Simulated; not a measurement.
# A series of single points on HfO2

System: HfO2 (Fmmm, 3 atoms in the cell).
Method: DFT PBEsol, scalar-relativistic, plane waves, PAW, no spin polarisation.

The 8 runs differ only in the geometry, by a strain of the cell at fixed fractional positions. Against run 4, the strain is εxx = −0.93 η and εyy = η. The structure derives from an entry of the Crystallography Open Database.

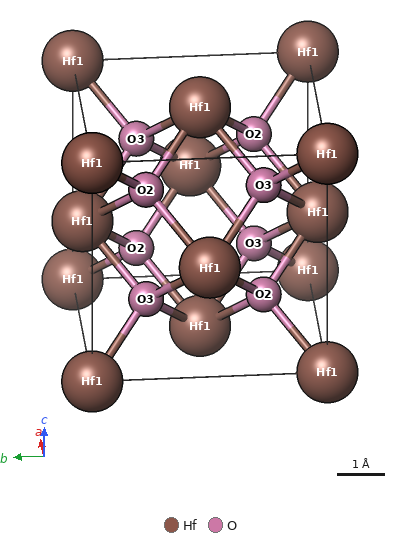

Figure 1. The structure of run 4 (ball-and-stick view of the cell 4 times as large as that of the calculation, set on its symmetry axes, seen at an oblique angle; atoms are numbered from 1 in the order of the input).

## Input of run 4
```yaml
crystal:
  lattice:
    - [0.0, 2.46159375, 2.5575]
    - [2.65340625, 0.0, 2.5575]
    - [2.65340625, 2.46159375, 0.0]
  atoms:
    - { symbol: Hf, position: [0.0, 0.0, 0.0] }
    - { symbol: O, position: [0.25, 0.25, 0.25] }
    - { symbol: O, position: [0.75, 0.75, 0.75] }
basis:
  ecutwfc: 420
kpoints:
  mp_grid: { grid: [8, 8, 8] }
hamiltonian:
  xc: pbesol
scf:
  occupations: { method: gaussian, width: 0.05 }
output:
  forces: true
  stress: true
  eigenvalues: true
```

Run 5 differs from it as follows:
```diff
-    - [0.0, 2.46159375, 2.5575]
-    - [2.65340625, 0.0, 2.5575]
-    - [2.65340625, 2.46159375, 0.0]
+    - [0.0, 2.4935625, 2.5575]
+    - [2.6214375, 0.0, 2.5575]
+    - [2.6214375, 2.4935625, 0.0]
```

## Results, with one run withheld

| run | strain parameter η (%) | free energy per atom, from the lowest run given (meV) | pressure (GPa) | gap on the mesh (eV) |
| --- | --- | --- | --- | --- |
| 1 | −5.1948 | 231.83 | −7.37 | 1.19 |
| 2 | −3.8961 | 167.97 | −8.15 | 1.63 |
| 3 | −2.5974 | 114.52 | −8.79 | 2.05 |
| 4 | 0.0000 | 37.85 | −9.70 | 2.81 |
| 5 | 1.2987 | ? | ? | ? |
| 6 | 2.5974 | 0.00 | −10.12 | 3.43 |
| 7 | 9.0909 | 71.25 | −9.31 | 2.44 |
| 8 | 14.2857 | 306.61 | −6.43 | 0.73 |

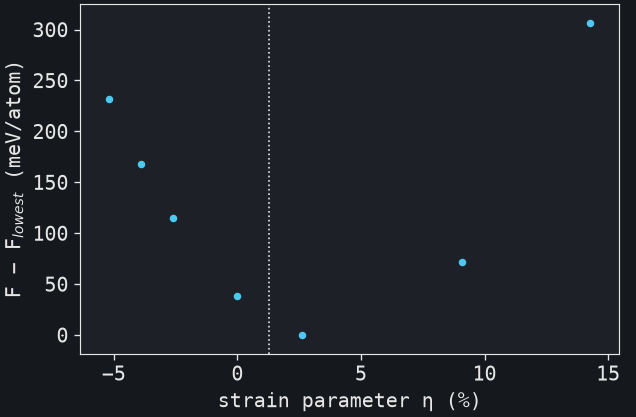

Figure 2. Free energy per atom of the runs given; the dotted line marks run 5.

What should run 5 give?

A cubic polynomial in the coordinate, fitted to the 7 runs given, misses them by at most 0.98 meV per atom. With x = η − 2.0408, it reads F = 4.0907 − 10.715 x + 2.8689 x² + 0.0018618 x³ (meV per atom). At run 5 it gives 13.62 meV per atom, and the run itself gives 14.17. The fit has its minimum at η = 3.9049 %. The gap on the mesh lies between 0.73 eV (run 8) and 3.43 eV (run 6); run 5 has 3.15 eV. These are gaps of this functional on this mesh, which can miss the band edges; they aren't the measured gap.

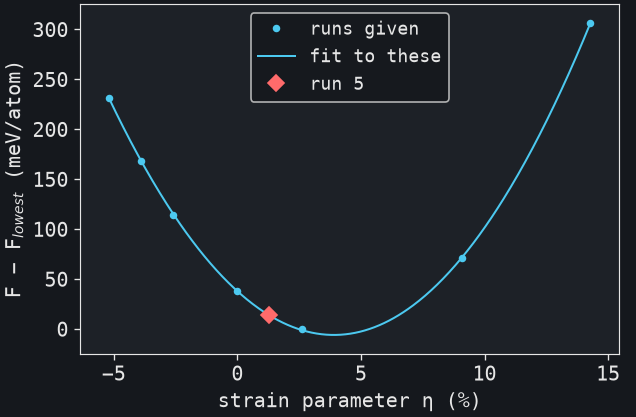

Figure 3. The fit and the withheld run.

## Output, shortened to warnings, some set-up lines, iterations and results (run 5)
```
Basis set: ecut = 420 eV, 641 PW (Γ), exchange–correlation on 48×50×50 points (8 copies of the dense FFT grid, shifted against one another)
Symmetry: 8 space group operations
k-points: 95 of 512
Initial density: superposition of atomic densities (neutral atoms: chi_scale 0, normalization atom), corrected by the library's trained network
[...]
SCF iter   1: F=—  HF=-16724.989893 eV  |F-HF|=—  |Δ(HF+E_count)|=         —  Δρ=1.67e-2  dr2=7.49e-2  ethr=1.77e-3  ⟨swp⟩=4.5  Hψ=8006  notcnv=0
SCF iter   2: F=—  HF=-16724.979743 eV  |F-HF|=—  |Δ(HF+E_count)|=   1.01e-2  Δρ=1.07e-2  dr2=3.21e-2  ethr=1.97e-4  ⟨swp⟩=2.0  Hψ=4745  notcnv=0
SCF iter   3: F=—  HF=-16724.971208 eV  |F-HF|=—  |Δ(HF+E_count)|=   8.53e-3  Δρ=1.31e-3  dr2=2.56e-4  ethr=8.44e-5  ⟨swp⟩=2.0  Hψ=3897  notcnv=0
SCF iter   4: F=—  HF=-16724.971328 eV  |F-HF|=—  |Δ(HF+E_count)|=   1.20e-4  Δρ=5.20e-4  dr2=2.85e-5  ethr=6.74e-7  ⟨swp⟩=2.3  Hψ=3936  notcnv=0
SCF iter   5: F=—  HF=-16724.971380 eV  |F-HF|=—  |Δ(HF+E_count)|=   5.21e-5  Δρ=1.35e-4  dr2=1.88e-6  ethr=7.49e-8  ⟨swp⟩=2.3  Hψ=3964  notcnv=0
SCF iter   6: F=-16724.971383 eV  HF=-16724.971383 eV  |F-HF|=7.08e-9  |Δ(HF+E_count)|=   2.93e-6  Δρ=7.16e-6  dr2=8.46e-9  ethr=2.63e-10  ⟨swp⟩=3.7  Hψ=9753  notcnv=0
SCF 1 converged in 6 iterations: F = -16724.971383 eV  dr2 = 8.46e-9
SCF converged after 6 iterations
Free energy (F): -16724.971383 eV
Harris-Foulkes:  -16724.971383 eV  (|F-HF|=7.08e-9)
Internal energy: -16724.971383 eV  (E = F + TS)
E sigma→0 (E₀):  -16724.971383 eV
Fermi energy:    17.245945 eV
--- Per-component energies (eV) ---
  E_band       = 27.599297
  E_kinetic    = 767.950966
  E_local      = -5811.527262  (includes V_loc(G=0)·N_el)
  E_nonlocal   = -1141.416677
  E_hartree    = 2655.652131
  E_xc         = -442.613812
  E_vxc        = -452.057066  (∫ρ·V_xc dr)
  E_paw        = -7110.080573  (= ΣΔE_a)
  E_vpaw       = 1353.345229  (= ΣTr[D̂ρ^β])
  E_aug_tail   = 0.004947  (compensation charges beyond the density's cutoff)
  E_ewald      = -5644.262771
  E_core_change = 1.321667  (= ΣΔE_core)
  E_smearing   = -0.000000  (= −TS)
  E_closure    = 0.000000  (closes the sum)
  Σ components = -16724.971383   (vs F -16724.971383, Δ=0.00e0)
--- Forces (eV/Å), atoms counted from 1 ---
  atom   1  Hf     0.00000000     0.00000000     0.00000000
  atom   2  O      0.00000000     0.00000000     0.00000000
  atom   3  O      0.00000000     0.00000000     0.00000000
  max |Σ_I F_I| component: 3.94e-31 eV/Å
--- Stress (GPa, compression-positive) ---
      -21.077156       0.000000       0.000000
        0.000000       1.158118       0.000000
        0.000000       0.000000      -9.978262
  P = ⅓ Tr σ = -9.9658 GPa (-99.658 kbar)
```

Notes: Spin–orbit coupling is left out, which matters for Hf.

Cost: 8 timed runs behind this (PBEsol single point; inputs of 3 atoms) took 3.7 to 4.8 s of wall time each (median 3.9 s), on one thread (processor not recorded). The program was a development build.
